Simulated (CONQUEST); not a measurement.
# Energy of SbPd along an even scaling of the cell

System: SbPd (P6₃/mmc, 8 atoms in the cell).
Method: Kohn-Sham DFT of a periodic cell, PBEsol, PseudoDojo NC PBEsol, no spin polarisation (CONQUEST 1.3).

The 7 runs differ only in the geometry, by an even scaling of the cell at fixed fractional positions. The structure derives from an entry of the Crystallography Open Database.

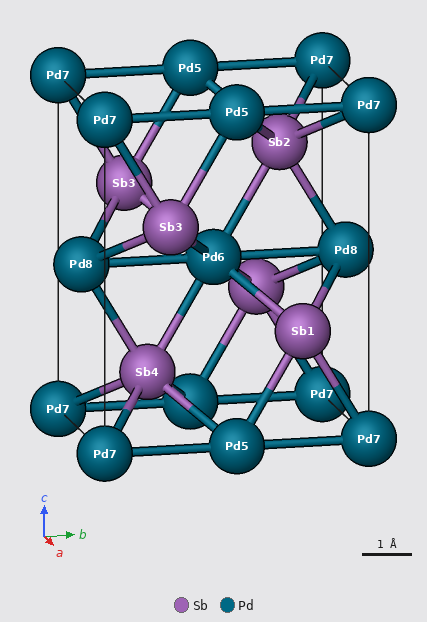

Figure 1. The structure of run 4 (ball-and-stick view of the cell of the calculation, seen slightly off an axis; atoms are numbered from 1 in the order of the input).

**Input of run 4**
```
IO.Title SbPd
IO.Coordinates coords.dat
IO.FractionalAtomicCoords T
IO.Iprint 2
IO.Iprint_init 1
General.NumberOfSpecies 2
General.PseudopotentialType hamann
AtomMove.TypeOfRun static
AtomMove.FullStress T
Grid.PointsAlongX 40
Grid.PointsAlongY 60
Grid.PointsAlongZ 72
DM.SolutionMethod diagon
Diag.MPMesh T
Diag.GammaCentred T
Diag.MPMeshX 7
Diag.MPMeshY 5
Diag.MPMeshZ 4
Diag.kT 0.00183747
minE.SCTolerance 1e-6
SC.MaxIters 100
IO.AtomChargeOutput T
%block ChemicalSpeciesLabel
1 121.750 Sb
2 106.420 Pd
%endblock
```

Command:
```bash
OMP_NUM_THREADS=1 Conquest
```

Lattice vectors (Å) and fractional positions of run 4:
```
   4.075300    0.000000    0.000000
   0.000000    5.591000    0.000000
   0.000000    0.000000    7.058627
Sb  0.000000  0.750000  0.333333
Sb  0.500000  0.750000  0.833333
Sb  0.000000  0.250000  0.666667
Sb  0.500000  0.250000  0.166667
Pd  0.000000  0.500000  0.000000
Pd  0.500000  0.500000  0.500000
Pd  0.000000  0.000000  0.000000
Pd  0.500000  0.000000  0.500000
```

Run 6 has the same physical settings and fractional positions; its lattice vectors (Å) are:
```
   4.128929    0.000000    0.000000
   0.000000    5.664574    0.000000
   0.000000    0.000000    7.151514
```

**Results, with one run withheld**

| run | volume per atom (Å³) | free energy per atom, from the lowest run given (meV) | pressure (GPa) |
| --- | --- | --- | --- |
| 1 | 18.898 | 62.07 | 12.96 |
| 2 | 19.300 | 34.53 | 9.08 |
| 3 | 19.702 | 15.65 | 6.04 |
| 4 | 20.104 | 4.27 | 3.13 |
| 5 | 20.506 | 0.00 | 0.36 |
| 6 | 20.908 | ? | ? |
| 7 | 21.310 | 9.09 | −3.84 |

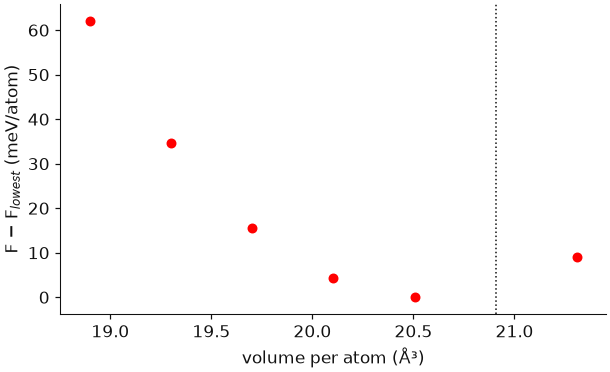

Figure 2. Free energy per atom of the runs given; the dotted line marks run 6.

Estimate the energy of run 6 from the others.

A cubic polynomial in V^(−2/3) (the Birch–Murnaghan form), fitted to the 6 runs given, misses them by at most 0.07 meV per atom. With x = V^(−2/3) − 0.13597 Å⁻², it reads F = 7.9257 + 5731.3 x + 1.0232e+06 x² + 2.2049e+06 x³ (meV per atom). At run 6 it gives 1.76 meV per atom, and the run itself gives 1.95. The slope of the fit gives a pressure −dF/dV of −1.86 GPa there, and the run prints −1.85 GPa. The fit has its minimum at 20.584 Å³ per atom, where V d²F/dV² gives 123 GPa. Cell shape and fractional positions are held, so this is the stiffness under even scaling; the relaxed bulk modulus wasn't computed.

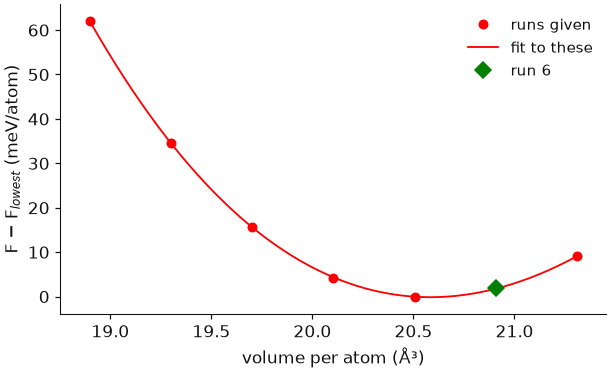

Figure 3. The fit and the withheld run.

**Some lines of the output (run 6)**
```
[...]
          DFT Total Energy                 :      -904.758710628487279 Ha
          Free Energy (E-TS)               :      -904.800337467707777 Ha
          DFT Total Energy                 :      -904.780353093132931 Ha
          Free Energy (E-TS)               :      -904.796064756125247 Ha
          DFT Total Energy                 :      -904.794608850540044 Ha
          Free Energy (E-TS)               :      -904.795973295906492 Ha
          DFT Total Energy                 :      -904.794801326240417 Ha
          Free Energy (E-TS)               :      -904.795970480435471 Ha
          DFT Total Energy                 :      -904.794815453327260 Ha
          Free Energy (E-TS)               :      -904.795970493705681 Ha
          DFT Total Energy                 :      -904.794814587292990 Ha
      | Free Energy as E-TS      =      -904.795970493705681 Ha
      |* DFT total energy        =      -904.794814587292990 Ha
    force: Average pressure:     -1.85034750 GPa
```

Notes: With a small basis of atomic orbitals these values can differ much from converged plane-wave results.

Run times: 7 timed runs behind this (PBEsol equation of state) needed 3.1 to 3.4 min of wall time each (median 3.2 min), on one thread of Intel Xeon Platinum 8259CL (Skylake/Cascade Lake). The hosts were shared with other jobs.
